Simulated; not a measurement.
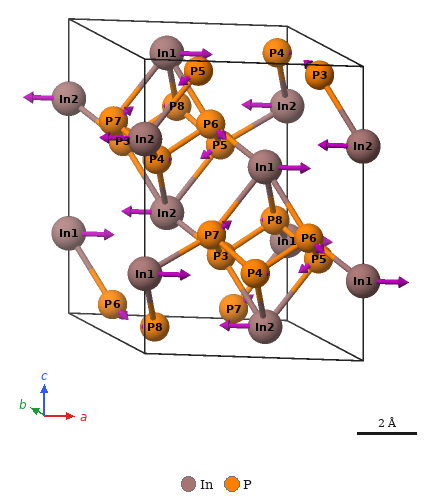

The lowest optical mode of a crystal of InP$_{3}$, space group R-3m (No. 166), at the zone centre. The purple arrows give the relative displacements of the atoms. The picture is a ball-and-stick view of the conventional cell (3 times the calculation's cell), seen slightly off an axis. Lengths and directions refer to the drawn axes.

The calculation used DFT PBE, scalar-relativistic, plane waves, PAW. (plane-wave cutoff 420 eV; k-point mesh 6 × 6 × 6; occupations fermi dirac; smearing width 0.15 eV; no spin polarisation)

The frequencies depend somewhat on the k-mesh and the smearing.

Question: Is this crystal at a minimum with respect to the drawn distortion?

Answer: Yes: this softest mode has a real frequency, and so have all others here. That speaks for this wave vector alone: the rest of the zone isn't judged here. This is the E_g mode (doubly degenerate; one member of the set is drawn) at 2.12 THz, the lowest optical level, Raman-active by symmetry. Atoms of one kind move against one another, with no net shift of any sublattice; it mainly bends the In–P, P–P bonds; the kinetic energy is shared as In 91 %, P 9 %.

Cost: the PBE phonon run behind this needed 8.1 min (wall time) on one thread of Intel Xeon Platinum 8488C (Sapphire Rapids), with a peak memory of 2.1 GiB. The command was `dft run input.yaml --threads 1 --pin off --max-ram 2560MiB --backend cpu --events-out ev --progress --plain --runs-dir out`. The host was shared with other jobs. The program was a development build.
